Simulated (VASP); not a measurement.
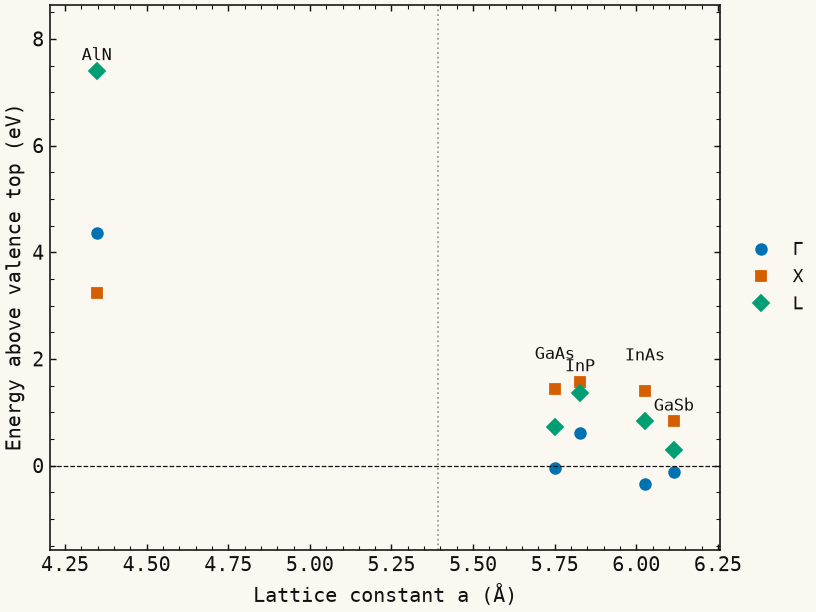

Lowest conduction level at each named k point, counted from the valence-band top at Γ, for six zincblende crystals against the lattice constant, each in its database cell. A negative value at Γ means that the s-like level, then filled, lies under the p-like triplet: the bands are inverted and there is no gap. All by VASP with LDA, without spin-orbit coupling, no moments; potentials: VASP PAW LDA potentials, release 64 (Al, N) (AlN); VASP PAW LDA potentials, release 64 (Ga_d, P) (GaP); VASP PAW LDA potentials, release 64 (Ga_d, As) (GaAs); VASP PAW LDA potentials, release 64 (In_d, P) (InP); VASP PAW LDA potentials, release 64 (In_d, As) (InAs); VASP PAW LDA potentials, release 64 (Ga_d, Sb) (GaSb).

| compound | a (Å) | k mesh | Γ (eV) | X (eV) | L (eV) | smallest gap found (eV) |
| --- | --- | --- | --- | --- | --- | --- |
| AlN | 4.347 | 12×12×12 | 4.37 | 3.23 | 7.40 | 3.23 |
| GaAs | 5.750 | 10×10×10 | −0.04 | 1.43 | 0.73 | none |
| InP | 5.827 | 10×10×10 | 0.60 | 1.57 | 1.37 | 0.60 |
| InAs | 6.026 | 12×12×12 | −0.34 | 1.40 | 0.83 | none |
| GaSb | 6.115 | 10×10×10 | −0.11 | 0.83 | 0.30 | none |

### GaP (a = 5.393 Å, dotted line) is left out. Estimate its value at Γ.

A straight line through the other values at Γ gives 1.48 eV. The run gives 1.90 eV at Γ, 1.43 eV at X and 1.61 eV at L, so the line misses by 0.42 eV: a straight line in the lattice constant doesn't capture this level.

### With the valence top at Γ, which of these have their lowest conduction level there too?

InP (direct among these points); AlN has it at X and GaP has it at X. GaAs, InAs and GaSb are inverted, with no gap.

Spin-orbit coupling is left out, which matters for Sb, In and As. LDA, GGA and most meta-GGA functionals understate gaps. GaP, InP and InAs: the cell was derived from a database entry in an earlier step, so it needn't be the measured one. The usual form of AlN is wurtzite. The cell was derived from a database entry in an earlier step, so it needn't be the measured one. GaP: measured GaP has its conduction bottom near X; the order of its valleys hangs on the functional and the volume. GaAs: the cell was relaxed beforehand with PBE. Measured GaAs has a positive gap at its own volume; this functional understates it. Measured InAs has a positive gap at its own volume; this functional understates it. Measured GaSb has a positive gap at its own volume; this functional understates it. The cells aren't all at rest for this functional, so they lie at different pressures. In GaP the smallest gap lies off the points plotted.

Run times: 6 timed runs behind this (inputs of 2 atoms) took 14 to 96 s of wall time each (median 24 s), on one MPI rank of various Intel Xeon processors. For example: LDA single point (2 runs), 14 to 17 s each; LDA band structure (3 runs), 16 to 75 s each. Launch command: `mpirun -np 1 vasp_std > vasp.out`. Each time covers all that its run computed. The hosts were shared, so the times are rough.
